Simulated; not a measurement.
AlCo

The calculation's input:

```
crystal:
  lattice:
    - [3.9621891199, 0.0, 0.0]
    - [-1.9810945599, 3.4313564324, 0.0]
    - [-1.9810945599, 1.1437854775, 1.6074490055]
  atoms:
    - { symbol: Al, position: [0.0, 0.0, 0.0] }
    - { symbol: Co, position: [0.5, 0.5, 0.5] }
basis:
  ecutwfc: 420
kpoints:
  mp_grid: { grid: [9, 9, 21] }
hamiltonian:
  xc: lda
scf:
  occupations: { method: gaussian, width: 0.1 }
output:
  forces: true
  stress: true
  eigenvalues: true
  write_density: true
  write_potential: true
  elf: true
  volumetric_format: npy
relax:
  adjacent_minimum: "off"
  f_tol: 0.01
  max_steps: 50
  cell: { fix: [a, b, gamma], stress_tol: 0.1 }
```

Launched as:

```sh
dft run input.yaml --threads 4 --pin off --max-ram 8192MiB --backend cpu --events-out ev --progress --plain --runs-dir out
```

Below, planes, directions and counts refer to the standardised cell (a = 2.80 Å, b = 2.80 Å, c = 2.80 Å, α = 89.84°, β = 90.16°, γ = 89.84°).

The fields are those of the relaxed geometry.

Space group R-3m; a cell that goes back to a database of computed crystals (as listed there, or changed since), not necessarily the ambient phase; computed without spin polarisation.

Method: DFT LDA, scalar-relativistic, plane waves, PAW.

> Predict the valence pseudo-density and electron localisation function between the atoms.

Al–Co (2.42 Å): the density is about 0.35 e/Å³ at the midpoint; the ELF is about 0.40 at the midpoint.

> Does the calculation give a band gap?

It is metallic or semimetallic at this level of theory: no gap opens.

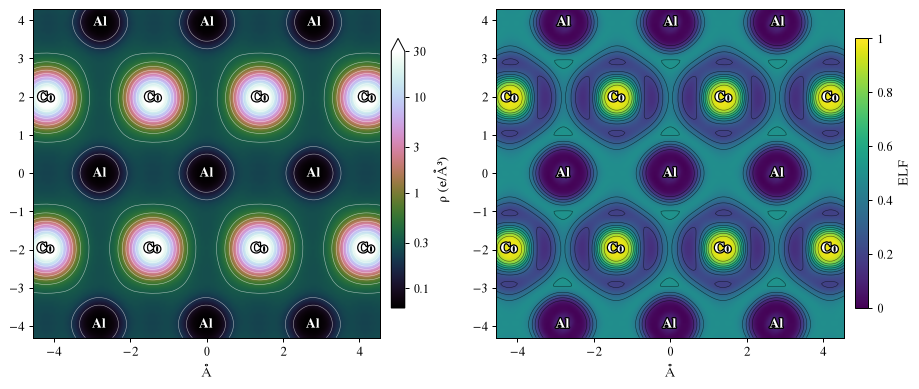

Computed valence pseudo-density and electron localisation function on the (011) plane of the standardised cell, in this order. 

In a PAW calculation such maps are meaningful between the atoms, not at the nuclei.

The LDA cell relaxation behind this (2 atoms in its input) took 51 s on 4 threads of AMD EPYC (Zen 3), with a peak memory of 0.49 GiB. The host was shared with other jobs. The program was a development build.
